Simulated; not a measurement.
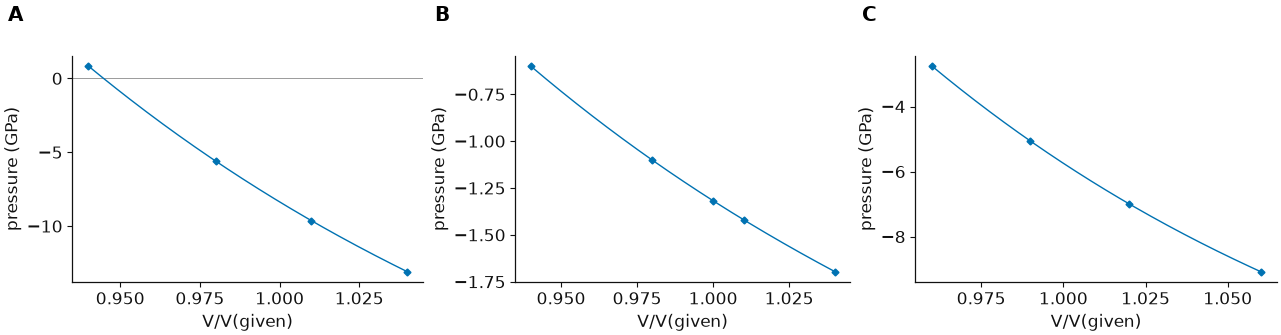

Each panel shows the pressure against V/V(given) for one of these solids: HfH₂, I4/mmm (No. 139), 8.8 Å³/atom; Li, R-3m (No. 166), 21.1 Å³/atom; YGa₂, P6/mmm (No. 191), 21.0 Å³/atom.

Calculation: periodic Kohn-Sham DFT of a crystal at fixed atoms, scaled to the stated factor times the given cell; pressure positive in compression. Level: LDA.

Question: Which panel belongs to which solid?

Answer: A is HfH₂ (pressure from −13.1 GPa to 0.8 GPa); B is Li (pressure from −1.696 GPa to −0.599 GPa); C is YGa₂ (pressure from −9.074 GPa to −2.756 GPa).

For HfH₂, limits of the calculation: field gradient without spin-orbit coupling on heavy atoms; no gap: field gradients move with the k mesh; no spin-orbit coupling on heavy atoms; the atomic fractions, and in a volume scan the shape, are frozen while scaling, which makes layered, chain and framework solids too stiff.

For Li, limits of the calculation: PAW files made with PBE; no gap: field gradients move with the k mesh; the volumes run don't bracket the minimum of the energy, so any equilibrium value is extrapolated; the atomic fractions, and in a volume scan the shape, are frozen while scaling, which makes layered, chain and framework solids too stiff.

For YGa₂, limits of the calculation: no gap: field gradients move with the k mesh; the volumes run don't bracket the minimum of the energy, so any equilibrium value is extrapolated; the atomic fractions, and in a volume scan the shape, are frozen while scaling, which makes layered, chain and framework solids too stiff.

Cost: 13 timed runs behind this (inputs of 3 atoms) took 4.3 to 68 s of wall time each (median 23 s), on one thread of Arm Neoverse V1 or Arm Neoverse V2. Launch command: `dft run input.yaml --threads 1 --pin off --max-ram 4096MiB --backend cpu --events-out ev --progress --plain --runs-dir out`. The hosts were shared with other jobs. The program was a development build.
